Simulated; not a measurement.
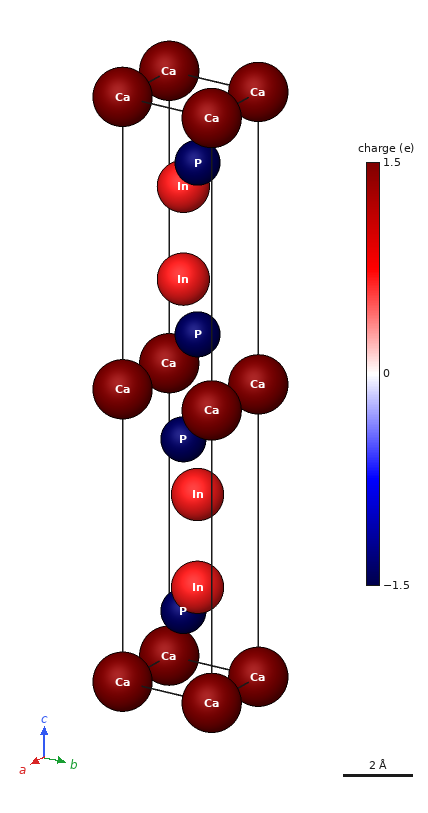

The structure above is drawn in spheres-only style and viewed slightly off an axis. The simulation cell is outlined; an atom on or near a face, edge or corner is repeated at each equivalent position. The atoms of this CaIn2P2 cell are coloured by their Bader charge.

The numbers come from an electronic-structure code, DFT, PAW plane waves, r2SCAN, using cutoff 500 eV, Brillouin-zone sampling on a 7×7×2 mesh, Gaussian smearing of 0.12 eV, no spin polarisation.

Question: Summarise the charge transfer.

Answer: Most positive: Ca; most negative: P. Charges: about Ca +1.5 e; In +0.7 e; P -1.4 e.

Shown is a measured structure from the Crystallography Open Database, scaled to 99.8 % of the listed volume, as it stood before any relaxation. It went into a calculation with the program.

Timing: the run behind this (10 atoms in its input) took 83 s (wall time) on one thread (processor not recorded). The program was a development build.
